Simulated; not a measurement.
# What a change does: single-point calculation on YCuTe₂

System: YCuTe₂ (P3m1, 4 atoms in the cell).
Method of the first run: DFT PBE, scalar-relativistic, plane waves, PAW, no spin polarisation.

The structure derives from a Materials Project entry. Text and figures count atoms from 1; the logs count them from 0 in places.

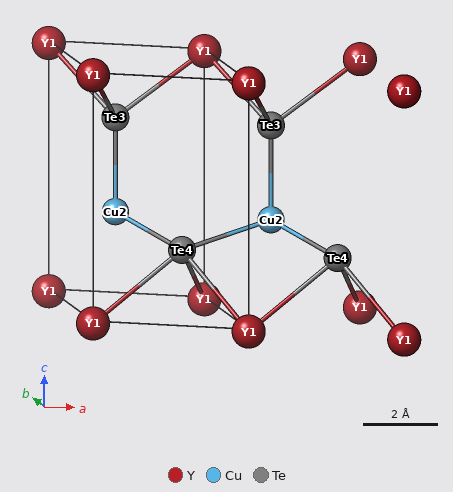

**Figure 1.** The structure as given in the input (ball-and-stick view of the cell of the calculation, repeated 2 × 1 × 1, seen slightly off an axis; atoms are numbered from 1 in the order of the input).

Input file, the first run:
```yaml
crystal:
  lattice:
    - [4.3582038141, 0.0, 0.0]
    - [-2.1791019071, 3.7743152179, 0.0]
    - [0.0, 0.0, 6.9005690017]
  atoms:
    - { symbol: "Y", position: [0.0, 1.0, 0.990561] }
    - { symbol: Cu, position: [0.3333333333, 0.6666666667, 0.365326] }
    - { symbol: Te, position: [0.3333333333, 0.6666666667, 0.745139] }
    - { symbol: Te, position: [0.6666666667, 0.3333333333, 0.264974] }
basis:
  ecutwfc: 420
kpoints:
  mp_grid: { grid: [9, 9, 6] }
hamiltonian:
  xc: pbe
scf:
  occupations: { method: gaussian, width: 0.05 }
output:
  forces: true
  stress: true
  eigenvalues: true
```

Hardware: 1 thread of an x86-64 CPU, shared host.

Output, shortened to warnings, some set-up lines, iterations and results (the first run):
```
Basis set: ecut = 420 eV, 2249 PW (Γ), exchange–correlation on 60×60×96 points (8 copies of the dense FFT grid, shifted against one another)
Symmetry: 6 space group operations
k-points: 62 of 486 (time reversal used)
Initial density: superposition of atomic densities (neutral atoms: chi_scale 0, normalization atom), corrected by the library's trained network
[...]
SCF iter   1: F=—  HF=-24437.348743 eV  |F-HF|=—  |Δ(HF+E_count)|=         —  Δρ=9.61e-4  dr2=7.59e-4  ethr=1.77e-3  ⟨swp⟩=6.5  Hψ=9556  notcnv=0
SCF iter   2: F=—  HF=-24437.349270 eV  |F-HF|=—  |Δ(HF+E_count)|=   5.26e-4  Δρ=6.04e-4  dr2=3.10e-4  ethr=1.22e-6  ⟨swp⟩=3.1  Hψ=5189  notcnv=0  defer=3
SCF iter   3: F=—  HF=-24437.349560 eV  |F-HF|=—  |Δ(HF+E_count)|=   2.90e-4  Δρ=6.12e-4  dr2=2.88e-4  ethr=5.00e-7  ⟨swp⟩=2.0  Hψ=4071  notcnv=0
SCF iter   4: F=—  HF=-24437.349528 eV  |F-HF|=—  |Δ(HF+E_count)|=   3.17e-5  Δρ=2.81e-4  dr2=6.14e-5  ethr=4.64e-7  ⟨swp⟩=2.0  Hψ=4183  notcnv=0
SCF iter   5: F=—  HF=-24437.349518 eV  |F-HF|=—  |Δ(HF+E_count)|=   9.76e-6  Δρ=4.89e-5  dr2=3.30e-6  ethr=9.91e-8  ⟨swp⟩=2.0  Hψ=2884  notcnv=0
SCF iter   6: F=—  HF=-24437.349520 eV  |F-HF|=—  |Δ(HF+E_count)|=   1.70e-6  Δρ=1.69e-5  dr2=4.82e-7  ethr=5.32e-9  ⟨swp⟩=2.0  Hψ=2995  notcnv=0
SCF iter   7: F=—  HF=-24437.349520 eV  |F-HF|=—  |Δ(HF+E_count)|=   2.37e-7  Δρ=1.12e-5  dr2=1.18e-7  ethr=7.77e-10  ⟨swp⟩=3.0  Hψ=3874  notcnv=0
SCF iter   8: F=-24437.349520 eV  HF=-24437.349520 eV  |F-HF|=2.43e-9  |Δ(HF+E_count)|=   2.92e-8  Δρ=1.09e-6  dr2=2.57e-9  ethr=1.61e-10  ⟨swp⟩=6.0  Hψ=8420  notcnv=0
SCF 1 converged in 8 iterations: F = -24437.349520 eV  dr2 = 2.57e-9
SCF converged after 8 iterations
Free energy (F): -24437.349520 eV
Harris-Foulkes:  -24437.349520 eV  (|F-HF|=2.43e-9)
Internal energy: -24437.349520 eV  (E = F + TS)
E sigma→0 (E₀):  -24437.349520 eV
Fermi energy:    9.824138 eV
--- Per-component energies (eV) ---
  E_band       = -1113.965829
  E_kinetic    = 966.698035
  E_local      = -9360.332708  (includes V_loc(G=0)·N_el)
  E_nonlocal   = -171.851162
  E_hartree    = 4627.599081
  E_xc         = -511.111750
  E_vxc        = -522.555826  (∫ρ·V_xc dr)
  E_paw        = -13821.807935  (= ΣΔE_a)
  E_vpaw       = -1281.122895  (= ΣTr[D̂ρ^β])
  E_aug_tail   = -0.000061  (compensation charges beyond the density's cutoff)
  E_ewald      = -6166.543021
  E_smearing   = -0.000000  (= −TS)
  E_closure    = 0.000000  (closes the sum)
  Σ components = -24437.349520   (vs F -24437.349520, Δ=0.00e0)
--- Forces (eV/Å), atoms counted from 1 ---
  atom   1  Y      0.00000000    -0.00000000     0.00800627
  atom   2  Cu     0.00000000    -0.00000000    -0.04208023
  atom   3  Te     0.00000000    -0.00000000    -0.01298202
  atom   4  Te     0.00000000     0.00000000     0.04703617
  max |Σ_I F_I| component: 1.98e-5 eV/Å
--- Stress (GPa, compression-positive) ---
        0.262857       0.000000      -0.000000
        0.000000       0.262857       0.000000
       -0.000000       0.000000       0.398311
  P = ⅓ Tr σ = 0.3080 GPa (3.080 kbar)
```

The input of the second run differs as follows (lines with − go, lines with + come):
```diff
-  mp_grid: { grid: [9, 9, 6] }
+  mp_grid: { grid: [12, 12, 6] }
```

Predict how the results change.

The free energy of the second run is 0.18 meV per atom lower, which measures how much it depends on this numerical setting. The gap on the mesh goes from 0.61 to 0.58 eV. The number of SCF iterations is the same. The irreducible k-points go from 62 to 100.

Output, shortened to warnings, some set-up lines, iterations and results (the second run):
```
Basis set: ecut = 420 eV, 2249 PW (Γ), exchange–correlation on 60×60×96 points (8 copies of the dense FFT grid, shifted against one another)
Symmetry: 6 space group operations
k-points: 100 of 864 (time reversal used)
Initial density: superposition of atomic densities (neutral atoms: chi_scale 0, normalization atom), corrected by the library's trained network
[...]
SCF iter   1: F=—  HF=-24437.349454 eV  |F-HF|=—  |Δ(HF+E_count)|=         —  Δρ=9.65e-4  dr2=7.63e-4  ethr=1.77e-3  ⟨swp⟩=6.5  Hψ=15447  notcnv=0
SCF iter   2: F=—  HF=-24437.349970 eV  |F-HF|=—  |Δ(HF+E_count)|=   5.16e-4  Δρ=6.03e-4  dr2=3.15e-4  ethr=1.23e-6  ⟨swp⟩=3.1  Hψ=8274  notcnv=0  defer=10
SCF iter   3: F=—  HF=-24437.350243 eV  |F-HF|=—  |Δ(HF+E_count)|=   2.73e-4  Δρ=5.25e-4  dr2=2.17e-4  ethr=5.07e-7  ⟨swp⟩=2.0  Hψ=5152  notcnv=0  defer=1
SCF iter   4: F=—  HF=-24437.350229 eV  |F-HF|=—  |Δ(HF+E_count)|=   1.43e-5  Δρ=3.14e-4  dr2=7.58e-5  ethr=3.49e-7  ⟨swp⟩=2.0  Hψ=6711  notcnv=0  defer=1
SCF iter   5: F=—  HF=-24437.350222 eV  |F-HF|=—  |Δ(HF+E_count)|=   7.26e-6  Δρ=5.62e-5  dr2=4.02e-6  ethr=1.22e-7  ⟨swp⟩=2.0  Hψ=4628  notcnv=0  defer=1
SCF iter   6: F=—  HF=-24437.350223 eV  |F-HF|=—  |Δ(HF+E_count)|=   1.39e-6  Δρ=2.02e-5  dr2=6.24e-7  ethr=6.48e-9  ⟨swp⟩=2.0  Hψ=4797  notcnv=0  defer=1
SCF iter   7: F=—  HF=-24437.350223 eV  |F-HF|=—  |Δ(HF+E_count)|=   2.20e-7  Δρ=1.11e-5  dr2=1.17e-7  ethr=1.01e-9  ⟨swp⟩=2.5  Hψ=5513  notcnv=0  defer=1
SCF iter   8: F=-24437.350223 eV  HF=-24437.350223 eV  |F-HF|=2.76e-9  |Δ(HF+E_count)|=   2.94e-8  Δρ=1.18e-6  dr2=2.68e-9  ethr=1.61e-10  ⟨swp⟩=6.1  Hψ=13904  notcnv=0
SCF 1 converged in 8 iterations: F = -24437.350223 eV  dr2 = 2.68e-9
SCF converged after 8 iterations
Free energy (F): -24437.350223 eV
Harris-Foulkes:  -24437.350223 eV  (|F-HF|=2.76e-9)
Internal energy: -24437.350223 eV  (E = F + TS)
E sigma→0 (E₀):  -24437.350223 eV
Fermi energy:    9.809444 eV
--- Per-component energies (eV) ---
  E_band       = -1113.979477
  E_kinetic    = 966.694947
  E_local      = -9360.314988  (includes V_loc(G=0)·N_el)
  E_nonlocal   = -171.855996
  E_hartree    = 4627.583042
  E_xc         = -511.111479
  E_vxc        = -522.555376  (∫ρ·V_xc dr)
  E_paw        = -13821.802667  (= ΣΔE_a)
  E_vpaw       = -1281.113849  (= ΣTr[D̂ρ^β])
  E_aug_tail   = -0.000061  (compensation charges beyond the density's cutoff)
  E_ewald      = -6166.543021
  E_smearing   = -0.000000  (= −TS)
  E_closure    = -0.000000  (closes the sum)
  Σ components = -24437.350223   (vs F -24437.350223, Δ=0.00e0)
--- Forces (eV/Å), atoms counted from 1 ---
  atom   1  Y      0.00000000    -0.00000000     0.00803507
  atom   2  Cu    -0.00000000    -0.00000000    -0.04272780
  atom   3  Te     0.00000000    -0.00000000    -0.01305300
  atom   4  Te    -0.00000000     0.00000000     0.04772367
  max |Σ_I F_I| component: 2.21e-5 eV/Å
--- Stress (GPa, compression-positive) ---
        0.258013       0.000000      -0.000000
        0.000000       0.258013       0.000000
       -0.000000       0.000000       0.400226
  P = ⅓ Tr σ = 0.3054 GPa (3.054 kbar)
```

The two runs side by side:

| quantity | the first run | the second run |
| --- | --- | --- |
| outcome | converged | converged |
| free energy per atom (eV) | −6109.3374 | −6109.3376 |
| gap on the mesh (eV) | 0.61 | 0.58 |
| pressure (GPa) | 0.31 | 0.31 |
| largest force (eV/Å) | 0.047 | 0.048 |
| SCF iterations | 8 | 8 |
| irreducible k-points | 62 | 100 |
| plane waves at Γ | 2249 | 2249 |
| wall time (shared host) | 9.8 s | 15 s |
